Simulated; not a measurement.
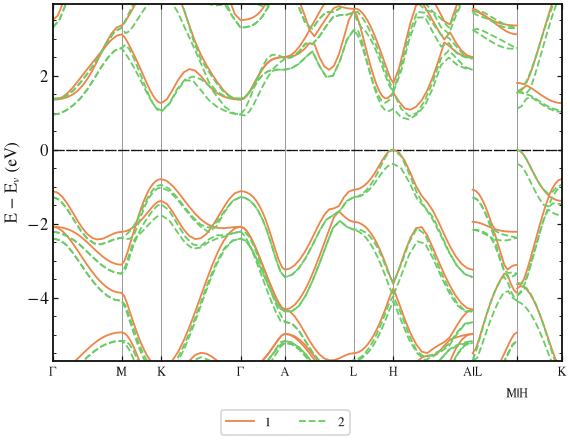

Band structures of WN2, space group P-6m2 (No. 187), 3 atoms in the cell, by two methods on the same cell. Each is counted from its own valence-band top.

Q: Which curve is which? The methods: PBE, PBE+SOC.

A: 1 is PBE; 2 is PBE+SOC. PBE gives a gap of 1.08 eV along the path and PBE+SOC gives a gap of 0.82 eV along the path. Spin-orbit coupling splits levels that are degenerate without it.

Settings. PBE: DFT PBE, scalar-relativistic, plane waves, PAW, no spin polarisation, 12×12×8 k mesh, 420 eV cutoff, Gaussian smearing of 0.02 eV. PBE+SOC: DFT PBE, spin-orbit coupling, plane waves, PAW, 12×12×8 k mesh, 420 eV cutoff, Gaussian smearing of 0.02 eV.

Of two timed runs behind this (inputs of 3 atoms), the shorter took 57 s of wall time and the longer 95 s, on one thread of Intel Xeon at 2.5 GHz (Skylake/Cascade Lake). The hosts were shared, so the times are rough. The program was a development build.
